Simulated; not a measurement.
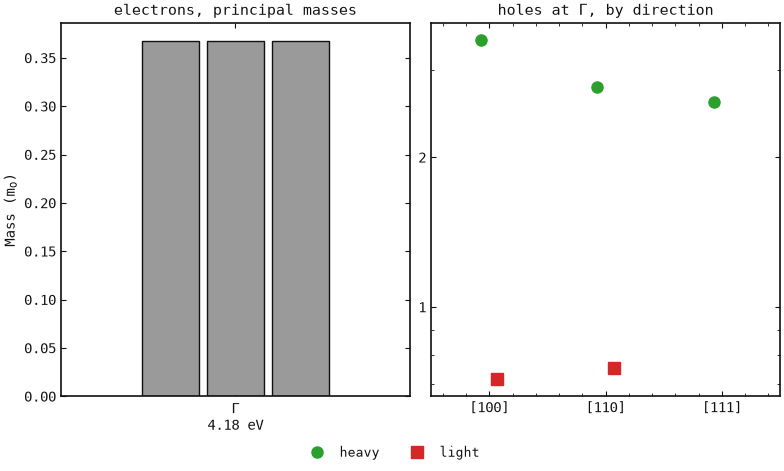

Effective masses at the band extrema of rocksalt KBr, space group Fm-3m (No. 225), 2 atoms in the primitive cell, in a cell relaxed beforehand (cubic a = 6.549 Å), in units of the free-electron mass, from finite differences of the levels. Left, the three principal masses of each conduction valley, with its energy above the valence top; right, the masses of the bands that meet at the valence top. The light hole along [111] is left out. Each mass comes from the mean inverse mass of a pair of spin states, which spin-orbit coupling splits away from the extremum where the crystal has no centre of inversion.

Method: PBEsol, built-in PAW set, spin-orbit coupling, no magnetisation, 6×6×6 k mesh, 420 eV cutoff, fixed occupations.

Hole masses: heavy 3.44 and light 0.715 along [100], heavy 2.59 along [111].

Question: Estimate the light-hole mass along [111] from the Luttinger form.

Answer: Along [100] the inverse masses are γ1 ∓ 2γ2, so γ1 = 0.84 and γ2 = 0.28. Along [111] they are γ1 ∓ 2γ3 and add up to 2γ1, which gives a light mass of 0.768. The run gives 0.768, and γ3 = 0.23.

Question: What are the masses of the lowest valley?

Answer: It lies at Γ, 4.18 eV above the valence top, and is isotropic with m* = 0.367.

Not shown: a further valence band at Γ, 0.502 eV under the top.

The PAW data sets were made with another functional. LDA, GGA and most meta-GGA functionals understate gaps. An understated gap makes light masses too light.

Cost: the run behind this (2 atoms in its input) needed 8.5 s (wall time) on one thread of Intel Xeon 6975P-C (Granite Rapids), with a peak memory of 0.38 GiB. Launch command: `dft run input.yaml --threads 1 --pin off --max-ram 3072MiB --backend cpu --events-out ev --progress --plain --runs-dir out`. The host was shared, so the time is rough. The program was a development build.
